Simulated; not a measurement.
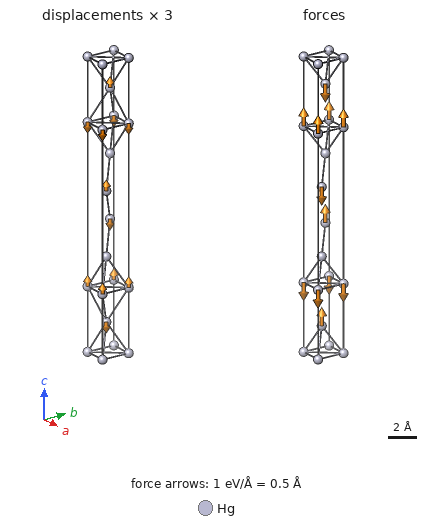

Left: a symmetric starting cell of Hg (made from another compound by putting Hg in place of Mg), with orange arrows for the displacements applied to it (without the part that the change of the cell carries along). Right: the displaced structure with the computed forces. Besides, the cell is strained by 0.0 % along c and −3.0 % across it (volume −5.9 %). The picture is a ball-and-stick view of the conventional cell (3 times the calculation's cell), seen slightly off an axis. Lengths and directions refer to the drawn axes.

All numbers below come from DFT PBE, scalar-relativistic, plane waves, PAW. Set-up: plane-wave cutoff 420 eV; k-point mesh 18 × 18 × 18; occupations gaussian; smearing width 0.1 eV; no spin polarisation.

### Where do the forces point?

Atoms are displaced by 0.29 Å relative to the cell. No relaxation follows. The starting cell wasn't computed here and needn't be at equilibrium, so the pressure needn't be due to the change alone. Some distances before and after: Hg–Hg 3.026 → 3.495 Å, Hg–Hg 3.042 → 2.775 Å, Hg–Hg 3.063 → 2.972 Å. The space group stays R-3m (No. 166). The pressure is 33.7 GPa (not all of it need come from the change, since the unchanged cell can be under pressure at this level too). The principal stresses (compression positive) are 37.0 GPa along c and 32.0 GPa across it. The largest forces, 2.9 eV/Å, act on 2 Hg atoms of the calculation's cell. The forces point straight back along the displacements (cosine −1.00).

The PBE single point behind this (3 atoms in its input) took 88 s of wall time on one thread (processor not recorded). Command: `dft run input.yaml --threads 1 --pin off --max-ram 1331MiB --backend cpu --events-out ev --progress --plain --runs-dir out`. The program was a development build.
